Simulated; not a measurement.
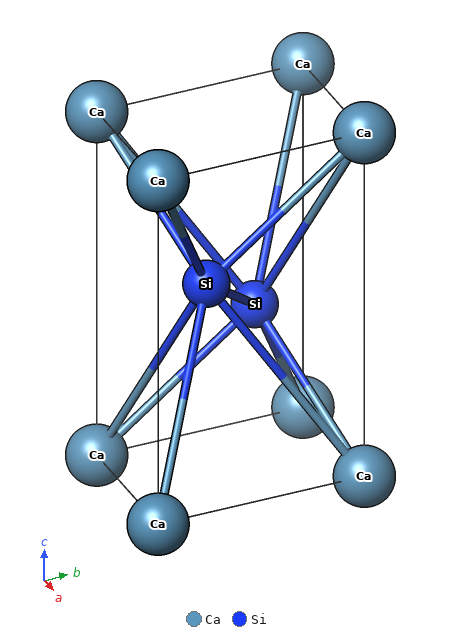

View slightly off an axis, drawn as a ball-and-stick model. The wireframe shows the simulation cell.

```xyz
3
Lattice="3.8939 0.0000 0.0000 -1.9469 3.3722 0.0000 0.0000 0.0000 4.9292" Properties=species:S:1:pos:R:3 pbc="T T T"
Ca   -1.9469    3.3722    4.9292
Si    0.0000    2.2481    2.0381
Si    1.9469    1.1241    2.8911
```

Results below were computed with an electronic-structure code, DFT PBEsol, scalar-relativistic, plane waves, PAW; the settings were plane waves to 420 eV, k-grid 12×12×10, Gaussian smearing of 0.1 eV, no spin polarisation.

### What net charge does each kind of atom have (Bader)?

Ca +1.29 e; Si -0.64 e.

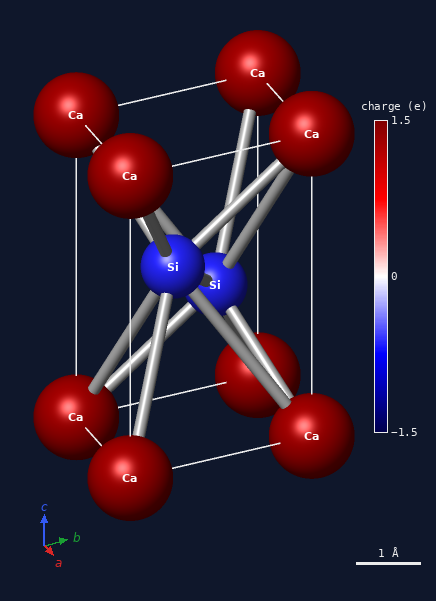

The atoms coloured by those charges.

The model was built from a structure as deposited in the Crystallography Open Database. Earlier steps of the study may have refined or changed the cell and positions. It went into a calculation with the program.

Timing: the PBEsol single point behind this (3 atoms in its input) took 56 s (wall time) on one thread of Arm Neoverse V1. Command: `dft run input.yaml --threads 1 --pin off --max-ram 2560MiB --backend cpu --events-out ev --progress --plain --runs-dir out`. The host was shared, so the time is rough. The program was a development build.
